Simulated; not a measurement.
Read the following structure.

```cif
data_structure
_symmetry_space_group_name_H-M 'P 1'
_symmetry_Int_Tables_number 1
_cell_length_a 4.2183
_cell_length_b 4.2183
_cell_length_c 5.8328
_cell_angle_alpha 90.000
_cell_angle_beta 90.000
_cell_angle_gamma 120.000
_cell_volume 89.88
loop_
_atom_site_label
_atom_site_type_symbol
_atom_site_fract_x
_atom_site_fract_y
_atom_site_fract_z
_atom_site_occupancy
Cd1 Cd 0.00000 0.00000 0.49385 1
S1 S 0.66667 0.33333 0.50615 1
```

### What would you see if this were drawn?

The stoichiometry is CdS. Content of the cell: 1 Cd, 1 S (Z = 1). The polyhedra are CdS3 triangles; they share corners. Cd bonds to three S in a trigonal planar arrangement at 2.44 Å. S is linked to three Cd in a trigonal planar arrangement at 2.44 Å. The contacts within bonding distance build CdS layers parallel to (001).

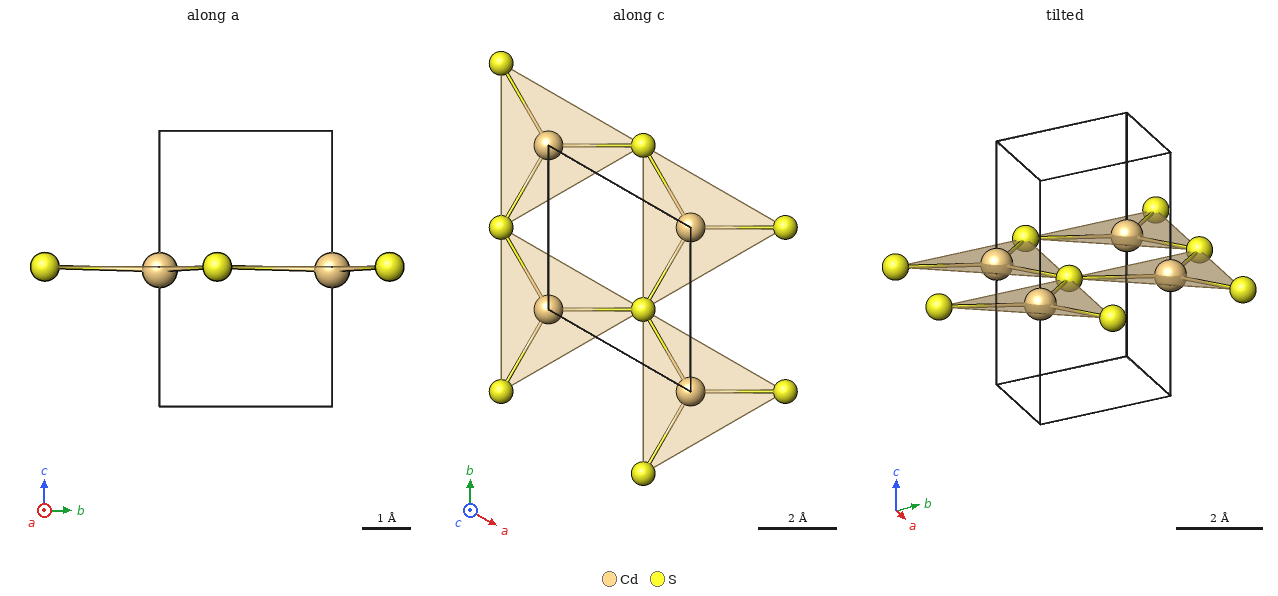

Structure drawing (polyhedral), viewed along the a axis, along the c axis and slightly off an axis. The wireframe shows the simulation cell. Some neighbours outside the box are added.

The structure comes from a structure listed in the Materials Project. The cell was then strained or its atoms displaced on purpose. An electronic-structure calculation with the program was run on it.

Cost: the PBE single point behind this (2 atoms in its input) took 21 s on one thread (processor not recorded). The command was `dft run input.yaml --threads 1 --pin off --max-ram 1331MiB --backend cpu --events-out ev --progress --plain --runs-dir out`. The program was a development build.
